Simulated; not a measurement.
System: rocksalt ZrB, space group Fm-3m (No. 225), 2 atoms in the primitive cell. The cell is scaled at fixed shape and fractional positions; at the middle volume, cubic a = 4.650 Å. Method: PBEsol, all-electron LAPW, no spin polarisation, no spin-orbit coupling, 10×10×10 k mesh, Fermi-Dirac smearing of 0.05 eV.

It is a metal. At 12.57 Å³/atom some levels near the Fermi level are Γ triple above at +1.90 eV, X single below at −0.28 eV and L double below at −1.41 eV (named by k point, degeneracy and side).

Q: How does each level move against the Fermi level from 11.81 Å³/atom to 13.32 Å³/atom?

A: Γ triple above goes from +1.95 to +1.84 eV, X single below goes from −0.01 to −0.49 eV and L double below goes from −1.53 to −1.30 eV.

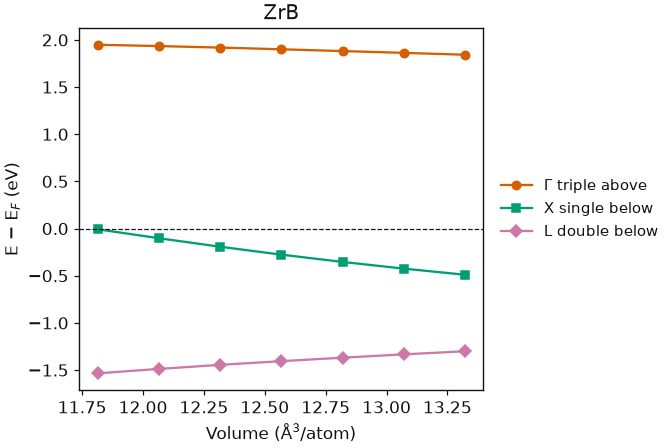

Levels at named k points against volume, from the Fermi level of each run. Each is named by its point, its degeneracy (spin aside) and its side of the Fermi level at the middle volume, where it is the nearest level on that side.

| volume | Γ triple above (eV) | X single below (eV) | L double below (eV) |
| --- | --- | --- | --- |
| 11.81 Å³/atom | 1.95 | −0.01 | −1.53 |
| 12.07 Å³/atom | 1.93 | −0.10 | −1.49 |
| 12.32 Å³/atom | 1.92 | −0.19 | −1.45 |
| 12.57 Å³/atom | 1.90 | −0.28 | −1.41 |
| 12.82 Å³/atom | 1.88 | −0.35 | −1.37 |
| 13.07 Å³/atom | 1.86 | −0.42 | −1.33 |
| 13.32 Å³/atom | 1.84 | −0.49 | −1.30 |

The Fermi level is that of this mesh and smearing.

Wall-clock times: PBEsol single point (6 runs, 2 atoms), 4.4 to 4.8 s each on one thread of Intel Xeon Platinum 8488C (Sapphire Rapids); PBEsol phonon run, 39 s on one thread of Arm Neoverse V2. Launch command: `dft run input.yaml --threads 1 --pin off --max-ram 3072MiB --backend cpu --events-out ev --progress --plain --runs-dir out`. The times give a sense of scale, and aren't a controlled comparison. The hosts were shared, so the times are rough. The program was a development build.
